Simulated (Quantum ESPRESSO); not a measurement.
## Hp calculation, with input and output: Tm (part 1 of 2)

System: Tm (Fm-3m, 1 atom in the cell).
Method: Kohn-Sham DFT of a periodic cell, PBEsol, DFT+U, SSSP 1.3 efficiency PBE, spin-polarised (Quantum ESPRESSO 7.5).

The structure derives from a Materials Project entry. The geometry was changed: volume scaled by 0.92.

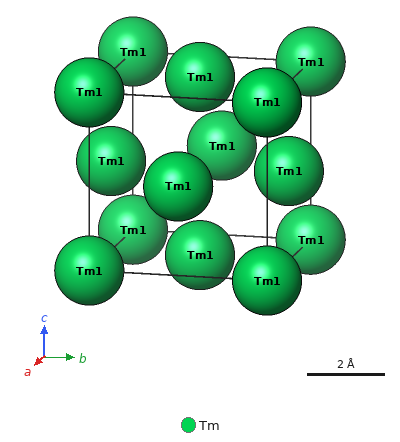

**Figure 1.** The structure (spheres-only view of the cell 4 times as large as that of the calculation, set on its symmetry axes, seen slightly off an axis; atoms are numbered from 1 in the order of the input).

Summary:

| quantity | value |
| --- | --- |
| outcome | converged |
| space group (tolerance 0.01 Å) | Fm-3m (225) |
| electrons treated | 23 |
| free energy | −12760.2989 eV |
| Fermi energy | 14.749 eV |
| gap on the k-point mesh | none (metallic) |
| net moment of the cell | 0.95 μB |
| integrated absolute moment | 1.48 μB |
| pressure | 2.52 GPa |
| largest force (length of the vector) | under 0.001 eV/Å |
| hardware | 1 thread of Arm Neoverse V2, 24 GiB of memory available, shared host |
| wall time | 6.5 min |
| peak memory | 0.34 GiB |

Also noted for this run: potentials made for another functional. Points of doubt noted for this run: coarse mesh; potentials made for another functional. DFT+U on an f shell has many self-consistent states, and spin–orbit coupling is left out here.

The input:
```
&CONTROL
  calculation = 'scf'
  prefix = 'pwscf'
  outdir = './tmp'
  pseudo_dir = './pseudo'
  tprnfor = .true.
  tstress = .true.
  disk_io = 'low'
/
&SYSTEM
  ibrav = 0
  nat = 1
  ntyp = 1
  ecutwfc = 55
  ecutrho = 440
  nbnd = 21
  input_dft = 'pbesol'
  occupations = 'smearing'
  smearing = 'mv'
  degauss = 0.01999163
  nspin = 2
  starting_magnetization(1) = 0.087
/
&ELECTRONS
  conv_thr = 2d-10
  electron_maxstep = 120
  mixing_beta = 0.3
/
ATOMIC_SPECIES
Tm   168.9342 Tm.paw.z_23.atompaw.wentzcovitch.v1.2.upf
CELL_PARAMETERS angstrom
   0.0000000000    2.4003740483    2.4003740483
   2.4003740483    0.0000000000    2.4003740483
   2.4003740483    2.4003740483    0.0000000000
ATOMIC_POSITIONS crystal
Tm     0.0000000000    0.0000000000    0.0000000000
K_POINTS automatic
6 6 6 0 0 0
HUBBARD {atomic}
U Tm-4f 0.0001
```

File scf2.in:
```
&CONTROL
  calculation = 'scf'
  prefix = 'pwscf'
  outdir = './tmp'
  pseudo_dir = './pseudo'
  tprnfor = .true.
  tstress = .true.
  disk_io = 'low'
/
&SYSTEM
  ibrav = 0
  nat = 1
  ntyp = 1
  ecutwfc = 55
  ecutrho = 440
  nbnd = 21
  input_dft = 'pbesol'
  occupations = 'smearing'
  smearing = 'mv'
  degauss = 0.01999163
  nspin = 2
  starting_magnetization(1) = 0.087
/
&ELECTRONS
  conv_thr = 1d-13
  electron_maxstep = 120
  mixing_beta = 0.3
  startingpot = 'file'
  startingwfc = 'file'
/
ATOMIC_SPECIES
Tm   168.9342 Tm.paw.z_23.atompaw.wentzcovitch.v1.2.upf
CELL_PARAMETERS angstrom
   0.0000000000    2.4003740483    2.4003740483
   2.4003740483    0.0000000000    2.4003740483
   2.4003740483    2.4003740483    0.0000000000
ATOMIC_POSITIONS crystal
Tm     0.0000000000    0.0000000000    0.0000000000
K_POINTS automatic
6 6 6 0 0 0
HUBBARD {atomic}
U Tm-4f 0.0001
```

File hp.in:
```
&INPUTHP
  prefix = 'pwscf'
  outdir = './tmp'
  nq1 = 1
  nq2 = 1
  nq3 = 1
  conv_thr_chi = 1d-06
  niter_max = 80
  iverbosity = 1
  alpha_mix(1) = 0.15
/
```

Launched with:
```bash
OMP_NUM_THREADS=1 pw.x -in pw.in > pw.out
OMP_NUM_THREADS=1 pw.x -in scf2.in > scf2.out
OMP_NUM_THREADS=1 hp.x -in hp.in > hp.out
```

The program's output:
```
This program is part of the open-source Quantum ESPRESSO suite
     for quantum simulation of materials; please cite
         "P. Giannozzi et al., J. Phys.:Condens. Matter 21 395502 (2009);
         "P. Giannozzi et al., J. Phys.:Condens. Matter 29 465901 (2017);
         "P. Giannozzi et al., J. Chem. Phys. 152 154105 (2020);
          URL
     in publications or presentations arising from this work. More details at

     file Tm.paw.z_23.atompaw.wentzcovitch.v1.2.upf: wavefunction(s)  6S 0P 5D 0D 4F 0F renormalized

     IMPORTANT: XC functional enforced from input :
     Exchange-correlation= PBESOL
                           (   1   4  10   8   0   0   0)
     Any further DFT definition will be discarded
     Please, verify this is what you really want

     Message from routine setup:
     using ibrav=0 with symmetry is DISCOURAGED, use correct ibrav instead

     G-vector sticks info
     --------------------
     sticks:   dense  smooth     PW     G-vecs:    dense   smooth      PW
     Sum        1261     625    199                29123    10177    1807

     Using Slab Decomposition

     bravais-lattice index     =            0
     lattice parameter (alat)  =       6.4149  a.u.
     unit-cell volume          =     186.6652 (a.u.)^3
     number of atoms/cell      =            1
     number of atomic types    =            1
     number of electrons       =        23.00
     number of Kohn-Sham states=           21
     kinetic-energy cutoff     =      55.0000  Ry
     charge density cutoff     =     440.0000  Ry
     scf convergence threshold =      2.0E-10
     mixing beta               =       0.3000
     number of iterations used =            8  plain     mixing
     Exchange-correlation= PBESOL
                           (   1   4  10   8   0   0   0)
     Hubbard projectors: atomic
     Hubbard parameters of DFT+U (Dudarev formulation) in eV:
     U(Tm-4f) =  0.0001

     Internal variables: lda_plus_u =T, lda_plus_u_kind = 0

     Internal variables: orbital_resolved =F, hub_pot_fix =F, apply_U = F

     celldm(1)=   6.414943  celldm(2)=   0.000000  celldm(3)=   0.000000
     celldm(4)=   0.000000  celldm(5)=   0.000000  celldm(6)=   0.000000

     crystal axes: (cart. coord. in units of alat)
               a(1) = (   0.000000   0.707107   0.707107 )
               a(2) = (   0.707107   0.000000   0.707107 )
               a(3) = (   0.707107   0.707107   0.000000 )

     reciprocal axes: (cart. coord. in units 2 pi/alat)
               b(1) = ( -0.707107  0.707107  0.707107 )
               b(2) = (  0.707107 -0.707107  0.707107 )
               b(3) = (  0.707107  0.707107 -0.707107 )

     PseudoPot. # 1 for Tm read from file:
     Tm.paw.z_23.atompaw.wentzcovitch.v1.2.upf
     Pseudo is Projector augmented-wave + core cor, Zval = 23.0
     Generated using ATOMPAW code
     Shape of augmentation charge: BESSEL
     Using radial grid of 1116 points,  8 beta functions with:
                l(1) =   0
                l(2) =   0
                l(3) =   1
                l(4) =   1
                l(5) =   2
                l(6) =   2
                l(7) =   3
                l(8) =   3
     Q(r) pseudized with 0 coefficients

     atomic species   valence    mass     pseudopotential
     Tm               23.00   168.93420     Tm( 1.00)

     Starting magnetic structure
     atomic species   magnetization
     Tm              0.087

     48 Sym. Ops., with inversion, found

   Cartesian axes

     site n.     atom                  positions (alat units)
         1        Tm     tau(   1) = (   0.0000000   0.0000000   0.0000000  )

     number of k points=    16  Marzari-Vanderbilt smearing, width (Ry)=  0.0200
                       cart. coord. in units 2pi/alat
        k(    1) = (   0.0000000   0.0000000   0.0000000), wk =   0.0046296
        k(    2) = (   0.1178511   0.1178511  -0.1178511), wk =   0.0370370
        k(    3) = (   0.2357023   0.2357023  -0.2357023), wk =   0.0370370
        k(    4) = (  -0.3535534  -0.3535534   0.3535534), wk =   0.0185185
        k(    5) = (   0.2357023   0.0000000  -0.0000000), wk =   0.0277778
        k(    6) = (   0.3535534   0.1178511  -0.1178511), wk =   0.1111111
        k(    7) = (  -0.2357023  -0.4714045   0.4714045), wk =   0.1111111
        k(    8) = (  -0.1178511  -0.3535534   0.3535534), wk =   0.1111111
        k(    9) = (   0.0000000  -0.2357023   0.2357023), wk =   0.0555556
        k(   10) = (   0.4714045   0.0000000  -0.0000000), wk =   0.0277778
        k(   11) = (  -0.1178511  -0.5892557   0.5892557), wk =   0.1111111
        k(   12) = (  -0.0000000  -0.4714045   0.4714045), wk =   0.0555556
        k(   13) = (  -0.7071068   0.0000000   0.0000000), wk =   0.0138889
        k(   14) = (  -0.2357023  -0.4714045   0.7071068), wk =   0.1111111
        k(   15) = (  -0.1178511  -0.3535534   0.5892557), wk =   0.1111111
        k(   16) = (  -0.7071068   0.2357023   0.0000000), wk =   0.0555556

     Dense  grid:    29123 G-vectors     FFT dimensions: (  45,  45,  45)

     Smooth grid:    10177 G-vectors     FFT dimensions: (  32,  32,  32)

     Generating pointlists ...
     new r_m :   0.4125 (alat units)  2.6462 (a.u.) for type    1

     Initial potential from superposition of free atoms

     starting charge      22.9956, renormalised to      23.0000

     STARTING HUBBARD OCCUPATIONS:

     =================== HUBBARD OCCUPATIONS ===================
     ------------------------ ATOM    1 ------------------------
     Tr[ns(  1)] (up, down, total) =   7.00000  5.00000 12.00000
     Atomic magnetic moment for atom   1 =   2.00000
     SPIN  1
     eigenvalues:
       1.000  1.000  1.000  1.000  1.000  1.000  1.000
     eigenvectors (columns):
       1.000  0.000  0.000  0.000  0.000  0.000  0.000
       0.000  1.000  0.000  0.000  0.000  0.000  0.000
       0.000  0.000  1.000  0.000  0.000  0.000  0.000
       0.000  0.000  0.000  1.000  0.000  0.000  0.000
       0.000  0.000  0.000  0.000  1.000  0.000  0.000
       0.000  0.000  0.000  0.000  0.000  1.000  0.000
       0.000  0.000  0.000  0.000  0.000  0.000  1.000
     occupation matrix ns (before diag.):
       1.000  0.000  0.000  0.000  0.000  0.000  0.000
       0.000  1.000  0.000  0.000  0.000  0.000  0.000
       0.000  0.000  1.000  0.000  0.000  0.000  0.000
       0.000  0.000  0.000  1.000  0.000  0.000  0.000
       0.000  0.000  0.000  0.000  1.000  0.000  0.000
       0.000  0.000  0.000  0.000  0.000  1.000  0.000
       0.000  0.000  0.000  0.000  0.000  0.000  1.000
     SPIN  2
     eigenvalues:
       0.714  0.714  0.714  0.714  0.714  0.714  0.714
     eigenvectors (columns):
       1.000  0.000  0.000  0.000  0.000  0.000  0.000
       0.000  1.000  0.000  0.000  0.000  0.000  0.000
       0.000  0.000  1.000  0.000  0.000  0.000  0.000
       0.000  0.000  0.000  1.000  0.000  0.000  0.000
       0.000  0.000  0.000  0.000  1.000  0.000  0.000
       0.000  0.000  0.000  0.000  0.000  1.000  0.000
       0.000  0.000  0.000  0.000  0.000  0.000  1.000
     occupation matrix ns (before diag.):
       0.714  0.000  0.000  0.000  0.000  0.000  0.000
       0.000  0.714  0.000  0.000  0.000  0.000  0.000
       0.000  0.000  0.714  0.000  0.000  0.000  0.000
       0.000  0.000  0.000  0.714  0.000  0.000  0.000
       0.000  0.000  0.000  0.000  0.714  0.000  0.000
       0.000  0.000  0.000  0.000  0.000  0.714  0.000
       0.000  0.000  0.000  0.000  0.000  0.000  0.714

     Number of occupied Hubbard levels =   12.0000

     Atomic wfc used for Hubbard projectors are NOT orthogonalized

     Starting wfcs are   32 randomized atomic wfcs

     Self-consistent Calculation

     iteration #  1     ecut=    55.00 Ry     beta= 0.30
     Davidson diagonalization with overlap
     ethr =  1.00E-02,  avg # of iterations =  7.9

     =================== HUBBARD OCCUPATIONS ===================
     ------------------------ ATOM    1 ------------------------
     Tr[ns(  1)] (up, down, total) =   6.99411  6.98182 13.97593
     Atomic magnetic moment for atom   1 =   0.01230
     SPIN  1
     eigenvalues:
       0.998  0.999  0.999  0.999  1.000  1.000  1.000
     eigenvectors (columns):
       0.000  0.123  0.850  0.512 -0.000 -0.000  0.000
      -0.000  0.576  0.040 -0.205 -0.269  0.126 -0.733
       0.000  0.195 -0.320  0.485 -0.144  0.755  0.183
       0.000 -0.000 -0.000 -0.000 -0.922 -0.248  0.296
       1.000  0.000 -0.000 -0.000  0.000 -0.000 -0.000
       0.000 -0.743 -0.052  0.265 -0.208  0.098 -0.567
       0.000  0.252 -0.413  0.626  0.112 -0.585 -0.142
     occupation matrix ns (before diag.):
       0.999 -0.000  0.000 -0.000 -0.000  0.000  0.000
      -0.000  0.999 -0.000  0.000  0.000  0.000 -0.000
       0.000 -0.000  0.999 -0.000 -0.000  0.000 -0.000
      -0.000  0.000 -0.000  1.000 -0.000 -0.000  0.000
      -0.000  0.000 -0.000 -0.000  0.998 -0.000 -0.000
       0.000  0.000  0.000 -0.000 -0.000  0.999  0.000
       0.000 -0.000 -0.000  0.000 -0.000  0.000  0.999
     SPIN  2
     eigenvalues:
       0.997  0.997  0.997  0.997  0.998  0.998  0.998
     eigenvectors (columns):
       0.000  0.041  0.777 -0.628 -0.000 -0.000  0.000
      -0.000 -0.564  0.166  0.170 -0.122  0.466  0.627
       0.000 -0.236 -0.347 -0.446 -0.148  0.609 -0.482
       0.000  0.000 -0.000  0.000 -0.970 -0.242 -0.008
       1.000 -0.000  0.000  0.000  0.000 -0.000  0.000
       0.000  0.729 -0.215 -0.219 -0.094  0.361  0.486
       0.000 -0.305 -0.449 -0.575  0.115 -0.472  0.373
     occupation matrix ns (before diag.):
       0.997 -0.000  0.000 -0.000 -0.000  0.000  0.000
      -0.000  0.998 -0.000  0.000  0.000  0.000 -0.000
       0.000 -0.000  0.998 -0.000 -0.000  0.000 -0.000
      -0.000  0.000 -0.000  0.998 -0.000 -0.000  0.000
      -0.000  0.000 -0.000 -0.000  0.997 -0.000 -0.000
       0.000  0.000  0.000 -0.000 -0.000  0.997  0.000
       0.000 -0.000 -0.000  0.000 -0.000  0.000  0.997

     Number of occupied Hubbard levels =   13.9759

     total energy              =    -936.94030959 Ry
     estimated scf accuracy    <       1.37844595 Ry

     total magnetization       =     0.27 Bohr mag/cell
     absolute magnetization    =     0.27 Bohr mag/cell

     iteration #  2     ecut=    55.00 Ry     beta= 0.30
     Davidson diagonalization with overlap
     ethr =  5.99E-03,  avg # of iterations =  2.2

     total energy              =    -935.78643567 Ry
     estimated scf accuracy    <      22.56059571 Ry

     total magnetization       =     3.62 Bohr mag/cell
     absolute magnetization    =     3.62 Bohr mag/cell

     iteration #  3     ecut=    55.00 Ry     beta= 0.30
     Davidson diagonalization with overlap
     ethr =  5.99E-03,  avg # of iterations =  2.0

     total energy              =    -937.84190474 Ry
     estimated scf accuracy    <       0.19288047 Ry

     total magnetization       =     0.70 Bohr mag/cell
     absolute magnetization    =     0.71 Bohr mag/cell

     iteration #  4     ecut=    55.00 Ry     beta= 0.30
     Davidson diagonalization with overlap
     ethr =  8.39E-04,  avg # of iterations =  1.5

     total energy              =    -937.85516057 Ry
     estimated scf accuracy    <       0.03176340 Ry

     total magnetization       =     1.55 Bohr mag/cell
     absolute magnetization    =     1.55 Bohr mag/cell

     iteration #  5     ecut=    55.00 Ry     beta= 0.30
     Davidson diagonalization with overlap
     ethr =  1.38E-04,  avg # of iterations =  1.2

     total energy              =    -937.85035682 Ry
     estimated scf accuracy    <       0.07668084 Ry

     total magnetization       =     0.86 Bohr mag/cell
     absolute magnetization    =     0.89 Bohr mag/cell

     iteration #  6     ecut=    55.00 Ry     beta= 0.30
     Davidson diagonalization with overlap
     ethr =  1.38E-04,  avg # of iterations =  1.2

     total energy              =    -937.86487022 Ry
     estimated scf accuracy    <       0.11752907 Ry

     total magnetization       =     1.70 Bohr mag/cell
     absolute magnetization    =     1.73 Bohr mag/cell

     iteration #  7     ecut=    55.00 Ry     beta= 0.30
     Davidson diagonalization with overlap
     ethr =  1.38E-04,  avg # of iterations =  1.0

     total energy              =    -937.86257881 Ry
     estimated scf accuracy    <       0.03822063 Ry

     total magnetization       =     1.49 Bohr mag/cell
     absolute magnetization    =     1.55 Bohr mag/cell

     iteration #  8     ecut=    55.00 Ry     beta= 0.30
     Davidson diagonalization with overlap
     ethr =  1.38E-04,  avg # of iterations =  1.0

     total energy              =    -937.86449809 Ry
     estimated scf accuracy    <       0.00003614 Ry

     total magnetization       =     1.14 Bohr mag/cell
     absolute magnetization    =     1.34 Bohr mag/cell

     iteration #  9     ecut=    55.00 Ry     beta= 0.30
     Davidson diagonalization with overlap
     ethr =  1.57E-07,  avg # of iterations =  3.7

     total energy              =    -937.86429351 Ry
     estimated scf accuracy    <       0.00013216 Ry

     total magnetization       =     1.10 Bohr mag/cell
     absolute magnetization    =     1.36 Bohr mag/cell

     iteration # 10     ecut=    55.00 Ry     beta= 0.30
     Davidson diagonalization with overlap
     ethr =  1.57E-07,  avg # of iterations =  2.0

     total energy              =    -937.86404605 Ry
     estimated scf accuracy    <       0.00235726 Ry

     total magnetization       =     1.22 Bohr mag/cell
     absolute magnetization    =     1.40 Bohr mag/cell

     iteration # 11     ecut=    55.00 Ry     beta= 0.30
     Davidson diagonalization with overlap
     ethr =  1.57E-07,  avg # of iterations =  2.0

     total energy              =    -937.86431007 Ry
     estimated scf accuracy    <       0.00001301 Ry

     total magnetization       =     1.18 Bohr mag/cell
     absolute magnetization    =     1.33 Bohr mag/cell

     iteration # 12     ecut=    55.00 Ry     beta= 0.30
     Davidson diagonalization with overlap
     ethr =  5.66E-08,  avg # of iterations =  1.9

     total energy              =    -937.86436933 Ry
     estimated scf accuracy    <       0.00001717 Ry

     total magnetization       =     1.15 Bohr mag/cell
     absolute magnetization    =     1.35 Bohr mag/cell

     iteration # 13     ecut=    55.00 Ry     beta= 0.30
     Davidson diagonalization with overlap
     ethr =  5.66E-08,  avg # of iterations =  1.9

     total energy              =    -937.86425287 Ry
     estimated scf accuracy    <       0.00042003 Ry

     total magnetization       =     1.10 Bohr mag/cell
     absolute magnetization    =     1.34 Bohr mag/cell

     iteration # 14     ecut=    55.00 Ry     beta= 0.30
     Davidson diagonalization with overlap
     ethr =  5.66E-08,  avg # of iterations =  2.9

     total energy              =    -937.86450022 Ry
     estimated scf accuracy    <       0.00010713 Ry

     total magnetization       =     1.00 Bohr mag/cell
     absolute magnetization    =     1.43 Bohr mag/cell

     iteration # 15     ecut=    55.00 Ry     beta= 0.30
     Davidson diagonalization with overlap
     ethr =  5.66E-08,  avg # of iterations =  2.7

     total energy              =    -937.86466261 Ry
     estimated scf accuracy    <       0.00062524 Ry

     total magnetization       =     0.98 Bohr mag/cell
     absolute magnetization    =     1.51 Bohr mag/cell
```
